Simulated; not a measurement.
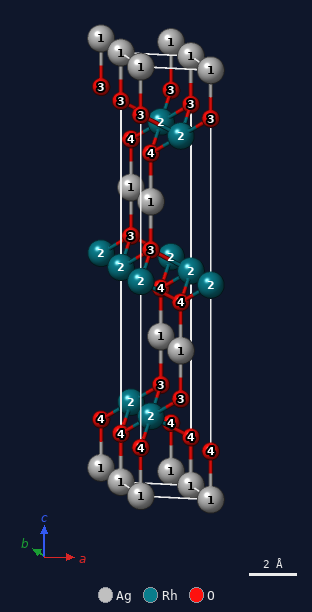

Reference structure: a crystal of AgRhO2 (built on the database structure type) at its r2SCAN-relaxed geometry. A ball-and-stick model of the conventional cell (3 times the calculation's cell), repeated 1 × 2 × 1 with one cell outlined, seen slightly off an axis. Lengths and directions refer to the drawn axes.

Theory: DFT, PBE, plane waves, PAW. (plane-wave cutoff 420 eV; k-point mesh 10 × 10 × 10; occupations fermi dirac; smearing width 0.02 eV; no spin polarisation)

Change: The cell is strained by +0.4 % along a and none across it (volume +0.4 %). The atoms were relaxed with r2SCAN under that strain, and this is a single point on that geometry.

Input
```yaml
crystal:
  lattice:
    - [1.5439988955, 0.8875230764, 6.2287573216]
    - [-1.5439988955, 0.8875230764, 6.2287573216]
    - [0.0, -1.7750461528, 6.2287573216]
  atoms:
    - { symbol: Ag, position: [0.0, 0.0, 0.0] }
    - { symbol: Rh, position: [0.5, 0.5, 0.5] }
    - { symbol: O, position: [0.8878166222, 0.8878166222, 0.8862583683] }
    - { symbol: O, position: [0.1121833778, 0.1121833778, 0.1137416317] }
kpoints:
  mp_grid: { grid: [10, 10, 10] }
  band_path:
    path:
      - [0.0, 0.0, 0.0]
      - [0.5, 0.5, 0.5]
      - [0.8197981162, 0.1802018838, 0.5]
      - [0.5, -0.1802018838, 0.1802018838]
      - [0.5, 0.0, 0.0]
      - [0.3401009419, -0.3401009419, 0.0]
      - [0.6598990581, 0.0, 0.3401009419]
      - [0.5, 0.0, 0.5]
      - [0.1, 0.4, 0.4]
      - [0.364583, -0.364583, 0.0]
      - [0.096354, 0.414062, 0.414062]
    npoints: 1
hamiltonian:
  xc: pbe
scf:
  occupations: { method: fermi_dirac, width: 0.02 }
  n_extra_bands: 5
output:
  forces: true
  stress: true
  eigenvalues: true
```

Launched with:
```bash
dft run input.yaml --threads 4 --pin off --max-ram 4608MiB --backend cpu --events-out ev --progress --plain --runs-dir out
```

> Predict the response.

The energy falls by 1.3 meV per atom. The pressure goes from 4.5 to 3.8 GPa. The principal stresses (compression positive) are 4.5 GPa along c, 3.7 GPa along [1 2 0], 3.2 GPa along a. The largest forces, 0.028 eV/Å, act on O3 and O4. The space group (tolerance 0.01 Å) goes from R-3m (No. 166) to C2/m (No. 12).

Of two timed runs behind this (PBE single point; inputs of 4 atoms), the shorter needed 3.4 s of wall time and the longer 5.9 s, on 4 threads of Arm Neoverse V1. The hosts were shared, so the times are rough. The program was a development build.
